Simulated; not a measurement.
The input:

```
crystal:
  lattice:
    - [-1.941, 1.941, 1.941]
    - [1.941, -1.941, 1.941]
    - [1.941, 1.941, -1.941]
  atoms:
    - { symbol: Tl, position: [0.0, 0.0, 0.0] }
kpoints:
  mp_grid: { grid: [13, 13, 13] }
  band_path:
    path:
      - [0.0, 0.0, 0.0]
      - [0.5, -0.5, 0.5]
      - [0.0, 0.0, 0.5]
      - [0.0, 0.0, 0.0]
      - [0.25, 0.25, 0.25]
      - [0.5, -0.5, 0.5]
      - [0.25, 0.25, 0.25]
      - [0.0, 0.0, 0.5]
    npoints: 14
scf:
  occupations: { method: fermi_dirac, width: 0.05 }
hamiltonian:
  xc: lda
  pseudopotentials: { kind: all_electron, lapw: { basis_error: 0.00025 } }
output:
  forces: true
  stress: true
  eigenvalues: true
  populations: true
  dos: { projected: true, de: 0.2, e_range: [-14, 8] }
```

Run as:
```bash
dft run input.yaml --threads 1 --pin off --max-ram 3072MiB --backend cpu --events-out ev --progress --plain --runs-dir out
```

Predict the main features of the band structure. The path is Γ–H–N–Γ–P–H–P–N.

A metal: 2 bands cross the Fermi level along this path. Bands cross the Fermi level on H–N, N–Γ, Γ–P, P–H, H–P and P–N, and not on Γ–H. At P the nearest levels lie 4.28 eV below and 0.80 eV above the Fermi level.

Spin-orbit coupling is left out, which matters for Tl.

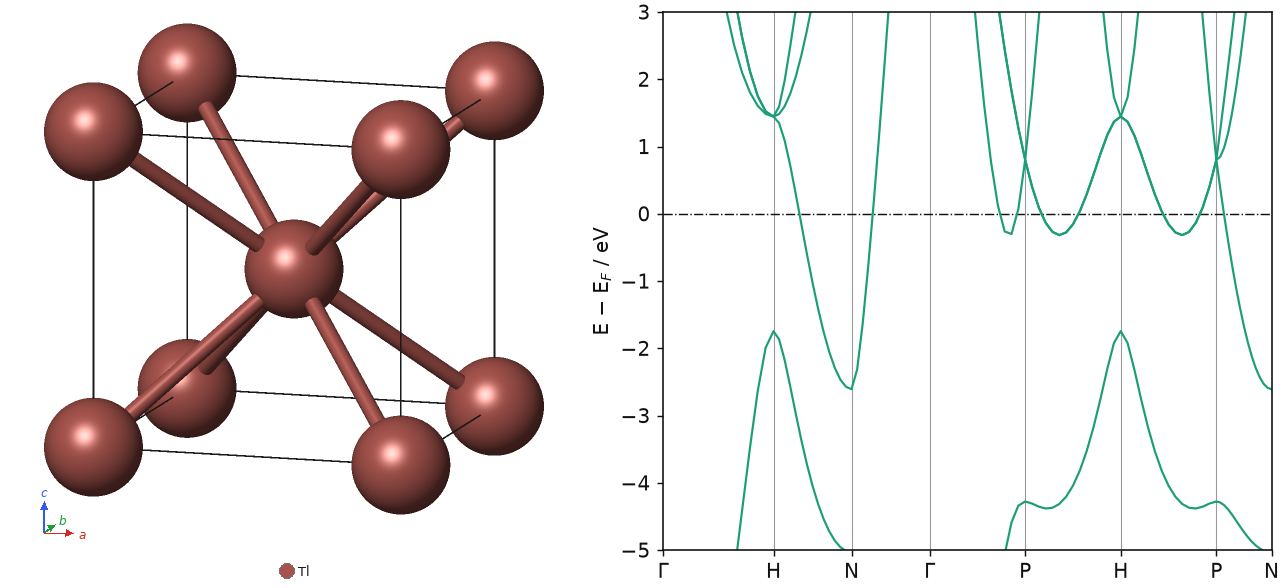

Band structure, beside the structure. Energies are counted from the Fermi level. The path runs straight from each named point to the next.

The run behind this took 8.4 s of wall time on one thread of Intel Xeon 6975P-C (Granite Rapids), with a peak memory of 0.35 GiB. The host was shared with other jobs. The program was a development build.
